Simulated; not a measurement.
Single-point calculation of MnPd

System: MnPd (2 atoms in the cell).
Method: DFT, PBEsol, PAW with the program's default frozen-core files, scalar-relativistic, no spin polarisation.

The structure derives from an entry of the Crystallography Open Database. It belongs to a series of runs on one base structure; here: no spin polarisation, PAW files. Figures and captions count atoms from 1; the log counts them from 0 in places.

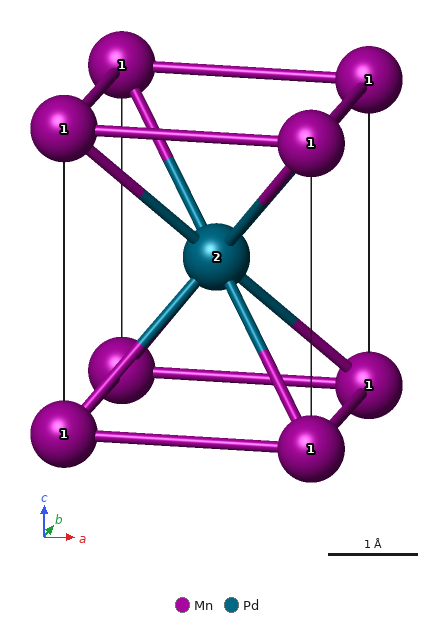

Fig. 1: The structure (ball-and-stick view of the cell of the calculation, seen slightly off an axis; atoms are numbered from 1 in the order of the input). Near neighbours in the crystal (not all of them lie inside the picture): Mn has 4 Mn at 2.88 Å and 8 Pd at 2.71 Å; Pd has 8 Mn at 2.71 Å and 4 Pd at 2.88 Å.

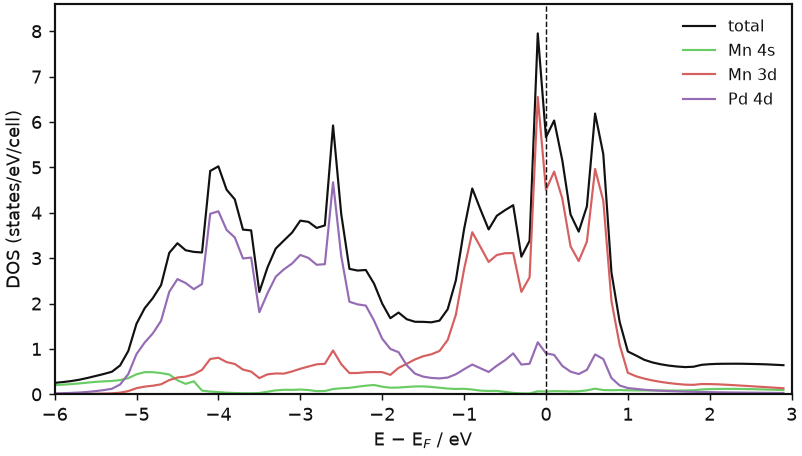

Fig. 2: Density of states (projected on Löwdin-orthogonalised atomic shells), with energies from the Fermi level. There are states at the Fermi level: a metal at this level of theory.

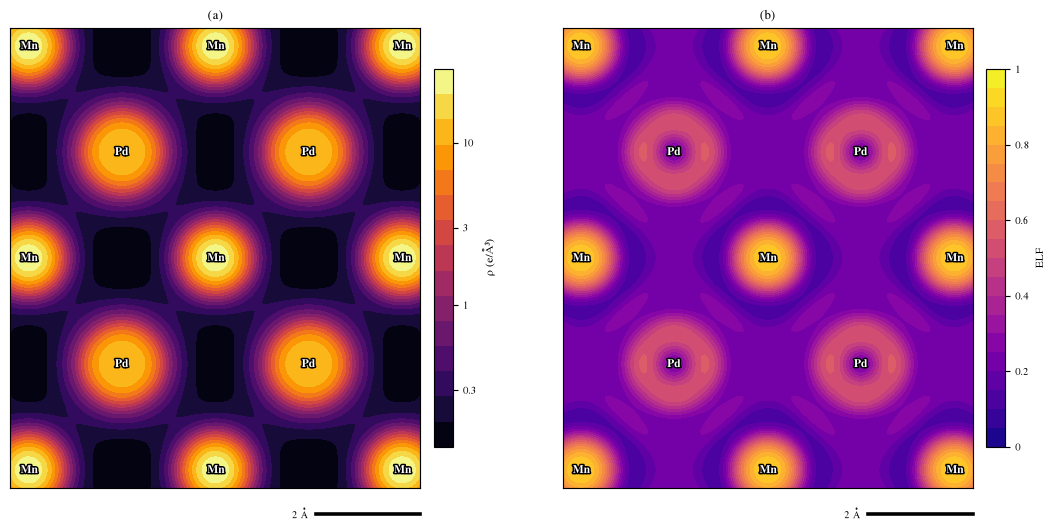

Fig. 3: (a) valence pseudo-density; (b) ELF on the (11̄0) plane of the conventional cell. The section cuts through Mn and Pd sites. Mn–Pd (2.71 Å): ρ is about 0.29 e/Å³ halfway; the ELF is about 0.25 at the midpoint; no shared electron pair. Away from the nuclei the density in this plane falls to 0.13 e/Å³ at its lowest. The strong features right at Mn and Pd lie inside the PAW spheres (semicore, d or f shells) and say nothing about bonding. Core electrons are frozen (PAW), so the fields are smoothed inside the atomic spheres.

The input that produced these results follows, with the program's output.

### Input file
```yaml
crystal:
  lattice:
    - [2.877, 0.0, 0.0]
    - [0.0, 2.877, 0.0]
    - [0.0, 0.0, 3.585]
  atoms:
    - { symbol: Mn, position: [0.0, 0.0, 0.0] }
    - { symbol: Pd, position: [0.5, 0.5, 0.5] }
kpoints:
  mp_grid: { grid: [10, 10, 8] }
scf:
  occupations: { method: fermi_dirac, width: 0.1 }
  lower_state_search: "off"
hamiltonian:
  xc: pbesol
  pseudopotentials: { kind: paw }
output:
  forces: true
  stress: true
  eigenvalues: true
  populations: true
  dos: { projected: true, de: 0.1, e_range: [-8, 5] }
  write_density: true
  write_potential: true
  elf: true
  volumetric_format: npy
```

Run as:
```bash
dft run input.yaml --threads 1 --pin off --max-ram 3072MiB --backend cpu --events-out ev --progress --plain --runs-dir out
```

### What the program printed
```
Engine: dft, aarch64-unknown-linux-gnu
Pseudopotentials: kind: paw
Pseudopotential: Mn, paw, valence charge 15, recommended cutoff 420 eV (normal), Mn.paw
Pseudopotential: Pd, paw, valence charge 18, recommended cutoff 420 eV (normal), Pd.paw
Functional definition: PBEsol
  exchange = pbesol_x
  correlation = pbesol_c
Crystal: 2 atoms, lattice volume = 29.674 Å³
Basis set: ecut = 420 eV, 575 PW (Γ), exchange–correlation on 40×40×48 points (8 copies of the dense FFT grid, shifted against one another)
Bands: 21, of which v1, the nominal top of the filled ones, is band 17 counted from 1 (16 counted from 0)
Symmetry: 16 space group operations
Space group: P4/mmm (ITA 123), of the structure as read, at distance tolerance 3.1e-5 Å
k-points: 105 of 800
Non-local potential: Mn, projectors of the file, l = 0: 3, l = 1: 2, l = 2: 3, l = 3: 1
Non-local potential: Pd, projectors of the file, l = 0: 2, l = 1: 2, l = 2: 2, l = 3: 1
PAW form: soft (Blöchl's): semilocal exchange-correlation on the pseudo side does not see the compensation charge
PAW frozen core: Mn, regenerated for the run's functional, and the local potential with it (the file was generated under x = pbe(κ = 0.804, μ = 0.2195149727645171), c = pbe(β = 0.06672455060314922))
PAW frozen core: Pd, regenerated for the run's functional, and the local potential with it (the file was generated under x = pbe(κ = 0.804, μ = 0.2195149727645171), c = pbe(β = 0.06672455060314922))
PAW one-centre angular grid: Mn, 590 points (default); XC on 64 Gauss nodes
PAW one-centre angular grid: Pd, 590 points (default); XC on 64 Gauss nodes
Initial density: superposition of atomic densities (neutral atoms: chi_scale 0, normalization atom), corrected by the library's trained network
Initial wavefunctions: pseudopotential atomic-orbital guess
Functional: x = pbesol(κ = 0.804, μ = 0.12345679012345678), c = pbesol(β = 0.046)
SCF iter   1: F=—  HF=-10774.349038 eV  |F-HF|=—  |Δ(HF+E_count)|=         —  Δρ=1.40e-2  dr2=5.26e-2  ethr=1.77e-3  ⟨swp⟩=4.9  Hψ=8953  notcnv=0
preconditioner: auto → none  [metal: Δε(μ)=0.001 eV  Ē_g=5.662 eV  σ=0.100 eV  W_gap=0.00  n_scr=6 (ndim 8)  ℏωp=28.1 eV  f_vac=0.000  D(μ)=5.63/eV (n_scr^D=98)  sad-step TF]
SCF iter   2: F=—  HF=-10774.341565 eV  |F-HF|=—  |Δ(HF+E_count)|=   7.47e-3  Δρ=6.93e-3  dr2=1.99e-2  ethr=1.59e-4  ⟨swp⟩=1.9  Hψ=3240  notcnv=0
SCF iter   3: F=—  HF=-10774.339338 eV  |F-HF|=—  |Δ(HF+E_count)|=   2.23e-3  Δρ=3.60e-3  dr2=2.00e-3  ethr=6.03e-5  ⟨swp⟩=2.4  Hψ=2774  notcnv=0
SCF iter   4: F=—  HF=-10774.339037 eV  |F-HF|=—  |Δ(HF+E_count)|=   3.01e-4  Δρ=1.82e-3  dr2=7.00e-4  ethr=6.05e-6  ⟨swp⟩=1.1  Hψ=2381  notcnv=0
SCF iter   5: F=—  HF=-10774.338956 eV  |F-HF|=—  |Δ(HF+E_count)|=   8.10e-5  Δρ=4.93e-4  dr2=6.35e-5  ethr=2.12e-6  ⟨swp⟩=1.0  Hψ=2205  notcnv=0
SCF iter   6: F=—  HF=-10774.338966 eV  |F-HF|=—  |Δ(HF+E_count)|=   1.03e-5  Δρ=6.53e-5  dr2=7.32e-7  ethr=1.93e-7  ⟨swp⟩=1.0  Hψ=2207  notcnv=0
SCF iter   7: F=-10774.338966 eV  HF=-10774.338966 eV  |F-HF|=1.44e-9  |Δ(HF+E_count)|=   4.94e-8  Δρ=5.25e-6  dr2=1.65e-9  ethr=3.03e-10  ⟨swp⟩=7.9  Hψ=14382  notcnv=0
SCF 1 converged in 7 iterations: F = -10774.338966 eV  dr2 = 1.65e-9
  Residual-converged pass: ⟨swp⟩=1.0  Hψ=2626  notcnv=0  max |occ|·‖R‖ = 7.1e-9 eV (tolerance 1.0e-8 eV)  dr2=1.65e-9  dr2_onsite=1.25e-9  max |Δocc| = 2.5e-10
  greatest PAW one-centre occupation: 1.000 electrons in one spin orbital (limit 2), on the Mn atom at site 0 (counted from 0), in its partial waves of l = 0
SCF converged after 7 iterations
Free energy (F): -10774.338966 eV
Harris-Foulkes:  -10774.338966 eV  (|F-HF|=1.44e-9)
Internal energy: -10774.160070 eV  (E = F + TS)
E sigma→0 (E₀):  -10774.249518 eV
Entropy (-TS):   -0.178896 eV (-89.448 meV/atom)
Fermi energy:    16.852444 eV
--- Per-component energies (eV) ---
  E_band       = -403.054195
  E_kinetic    = 813.267540
  E_local      = -3679.091988  (includes V_loc(G=0)·N_el)
  E_nonlocal   = 460.562350
  E_hartree    = 1490.511535
  E_xc         = -278.793963
  E_vxc        = -353.926854  (∫ρ·V_xc dr)
  E_paw        = -4953.199589  (= ΣΔE_a)
  E_vpaw       = -624.888341  (= ΣTr[D̂ρ^β])
  E_aug_tail   = 0.000194  (compensation charges beyond the density's cutoff)
  E_ewald      = -4627.888324
  E_core_change = 0.472174  (= ΣΔE_core)
  E_smearing   = -0.178896  (= −TS)
  E_closure    = 0.000000  (closes the sum)
  Σ components = -10774.338966   (vs F -10774.338966, Δ=0.00e0)
--- Forces (eV/Å), atoms counted from 1 ---
  atom   1  Mn    -0.00000000    -0.00000000     0.00000000
  atom   2  Pd     0.00000000     0.00000000     0.00000000
  max |Σ_I F_I| component: 4.99e-29 eV/Å
--- Stress (GPa, compression-positive) ---
      -30.382791       0.000000       0.000000
        0.000000     -30.382791       0.000000
        0.000000       0.000000     -17.678548
  P = ⅓ Tr σ = -26.1480 GPa (-261.480 kbar)
--- Band table (eV; the first three rows and the last of 105) ---
  k-point 0: bands = ["-67.8011", "-62.0188", "-33.5469", "-33.4462", "-33.4462", "-30.9002", "-30.8242", "-30.8242", "9.4531", "12.0168", "12.1406", "14.1929", "14.1929", "15.1011", "15.9260", "16.7883", "17.5208", "17.6514", "17.6514", "21.2030", "27.7443"]
  k-point 1: bands = ["-67.8011", "-62.0188", "-33.5471", "-33.4458", "-33.4458", "-30.9026", "-30.8246", "-30.8246", "9.6632", "12.0984", "12.1997", "14.2275", "14.2275", "15.1296", "15.8322", "16.7189", "17.4831", "17.4991", "17.4991", "20.2358", "28.1555"]
  k-point 2: bands = ["-67.8009", "-62.0189", "-33.5476", "-33.4447", "-33.4447", "-30.9086", "-30.8256", "-30.8256", "10.2610", "12.3039", "12.3551", "14.3219", "14.3219", "15.2024", "15.5936", "16.4801", "17.1406", "17.1406", "17.3883", "18.4425", "29.2898"]
  k-point 104: bands = ["-67.7810", "-62.0034", "-33.5639", "-33.5639", "-33.5232", "-30.9068", "-30.9068", "-30.9001", "12.2620", "12.8482", "12.8482", "14.6989", "15.1836", "15.1980", "15.1980", "16.1817", "17.0804", "17.8169", "24.5018", "24.5018", "24.8311"]
--- Löwdin populations: 2 sites ---
  site symbol       q [e]
     0     Mn     15.1381
     1     Pd     17.2300
  spilling = 0.019149 (of n_electrons = 33.000000)
```

### File populations.tsv
```
# site	symbol	l	j	q
# orbitals = lowdin
# n_electrons = 33.000000
# spilling = 0.019149
0	Mn	0_3S	-	1.999499
0	Mn	0_4S	-	1.193594
0	Mn	1_3P	-	5.998910
0	Mn	2_3D	-	5.946048
1	Pd	0_4S	-	1.996813
1	Pd	1_4P	-	5.996491
1	Pd	2_4D	-	9.236724
```

### Key numbers

```tsv
quantity	value
outcome	converged
space group (tolerance 0.01 Å)	P4/mmm (123)
electrons treated	33
free energy	−10774.3390 eV
Fermi energy	16.852 eV
pressure	−26.15 GPa
electronic character	metal
largest force (length of the vector)	under 0.001 eV/Å
hardware	1 thread of Arm Neoverse V2, 24 GiB of memory available, shared host
wall time	3.7 s
peak memory	0.34 GiB
```

The run has no spin polarisation, so a magnetic state may lie lower. The cell is under a tension of 26 GPa at this level, so it is not at its equilibrium volume.
